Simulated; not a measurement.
Ga₈Sb₈F (cell with a defect)

Input file:

```
accuracy: low
crystal:
  lattice:
    - [-4.320519, -7.483358, 0.0]
    - [6.480779, -3.741679, 0.0]
    - [0.0, 0.0, 7.132965]
  atoms:
    - { symbol: Ga, position: [0.5, 0.6666667, 0.5006831] }
    - { symbol: Ga, position: [0.5, 0.3333333, 0.0006831] }
    - { symbol: Sb, position: [0.5, 0.6666667, 0.8742169] }
    - { symbol: Sb, position: [0.5, 0.3333333, 0.3742169] }
    - { symbol: Ga, position: [0.25, 0.1666667, 0.5006831] }
    - { symbol: Ga, position: [0.25, 0.8333333, 0.0006831] }
    - { symbol: Sb, position: [0.25, 0.1666667, 0.8742169] }
    - { symbol: Sb, position: [0.25, 0.8333333, 0.3742169] }
    - { symbol: Ga, position: [0.0, 0.6666667, 0.5006831] }
    - { symbol: Ga, position: [0.0, 0.3333333, 0.0006831] }
    - { symbol: Sb, position: [0.0, 0.6666667, 0.8742169] }
    - { symbol: Sb, position: [0.0, 0.3333333, 0.3742169] }
    - { symbol: Ga, position: [0.75, 0.1666667, 0.5006831] }
    - { symbol: Ga, position: [0.75, 0.8333333, 0.0006831] }
    - { symbol: Sb, position: [0.75, 0.1666667, 0.8742169] }
    - { symbol: Sb, position: [0.75, 0.8333333, 0.3742169] }
    - { symbol: F, position: [0.1223463, 0.4054883, 0.6904985] }
basis:
  ecutwfc: 420.0
kpoints:
  mp_grid: { grid: [1, 2, 2] }
hamiltonian:
  xc: pbe
  pseudopotentials: { kind: paw, paw: { folder: soft_1 } }
scf:
  occupations: { method: fermi_dirac, width: 0.1 }
  lower_state_search: "off"
relax:
  f_tol: 0.08
  max_steps: 25
  adjacent_minimum: "off"
output:
  write_density: true
  write_potential: true
  elf: true
  volumetric_format: npy
```

Launched as:

```sh
dft run input.yaml --threads 2 --pin off --max-ram 5120MiB --backend cpu --events-out ev --progress --plain --runs-dir out
```

The fields are those of the run's last geometry, not of the input's.

Computed without spin polarisation; PAW files of the earlier set (soft_1).

Level of theory: DFT PBE, scalar-relativistic, plane waves, PAW.

Q: Predict the valence pseudo-density and electron localisation function between the atoms.

A: Ga–F (1.99 Å): the density is about 0.52 e/Å³ at the midpoint; the ELF peaks at about 0.80 in the valence shell of F, 0.6 Å from its nucleus, and is about 0.20 at the midpoint; no localised pair shows between them.
Ga–Sb (2.62 Å): ρ is about 0.43 e/Å³ halfway; the ELF peaks at about 0.70 between the atoms.
Ga–Sb (2.64 Å): ρ at the midpoint is about 0.42 e/Å³; the ELF peaks at about 0.70 between the atoms.
Ga–Sb (2.99 Å): ρ is about 0.24 e/Å³ halfway; the ELF peaks at about 0.65 between the atoms.

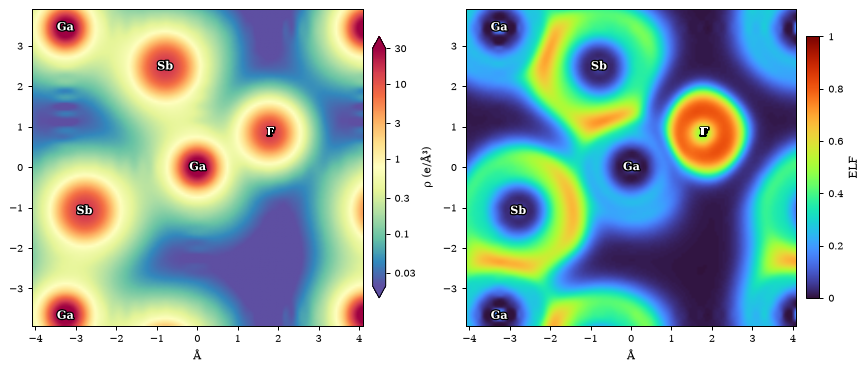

Computed valence pseudo-density and electron localisation function on the (100) plane of the calculation cell, in this order. 

The density is the valence pseudo-density of a PAW calculation; it isn't the true density close to the nuclei.

A run of the PBE relaxation behind this (17 atoms in its input) needed 1.9 min of wall time on 2 threads of Arm Neoverse V2, with a peak memory of 1 GiB. The host was shared, so the time is rough. The program was a development build.
